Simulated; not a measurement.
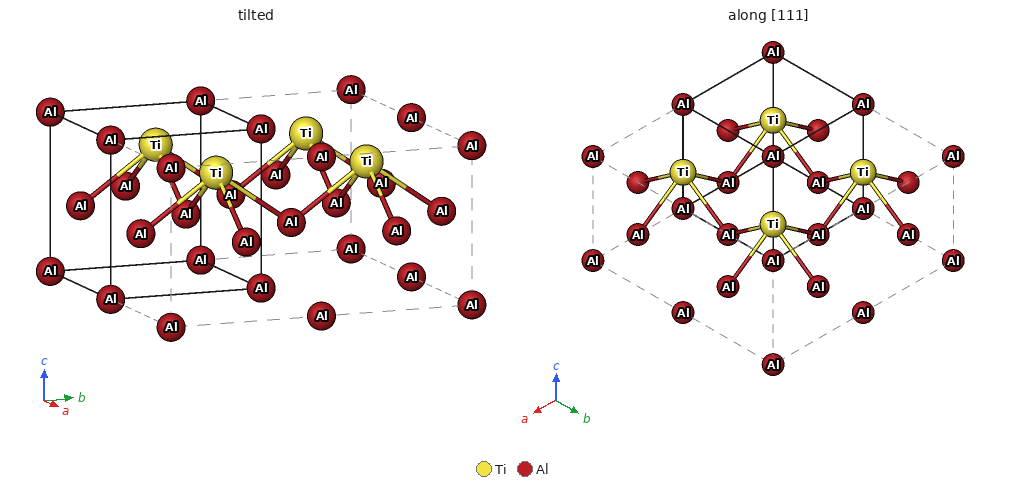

Ball-and-stick drawing of the structure, looking slightly off an axis and along [111]. Shown are 2×2×1 repeats of the conventional unit cell, one of them outlined in solid lines.

Notes on the structure:

- The material is TiAl3.
- Symmetry: P4mm (No. 99), primitive tetragonal lattice.
- With Z = 1, the cell contains 1 Ti, 3 Al.
- Each Ti atom is coordinated by four Al. Al takes two kinds of site: 2c with two Ti in a bent arrangement; 1a with no bonds drawn. Some metal-metal contacts may not be counted.
- The contacts within bonding distance build TiAl2 layers parallel to (001); some Al atoms get no bond from the drawing's distance rule.

It derives from a structure listed in the Materials Project. The cell was then strained or its atoms displaced on purpose. It was the input of a calculation with the program.

At this level of theory the run's own cell isn't at rest (compressed, at 11 GPa and forces up to 6.0 eV/Å), so its distances can differ from those at equilibrium, the more so the softer the solid.

Run time: the PBEsol single point behind this (4 atoms in its input) needed 10 s (wall time) on 2 threads of Arm Neoverse V2, with a peak memory of 0.48 GiB. Command: `dft run input.yaml --threads 2 --pin off --max-ram 5120MiB --backend cpu --events-out ev --progress --plain --runs-dir out`. The host was shared, and the program was a development build.
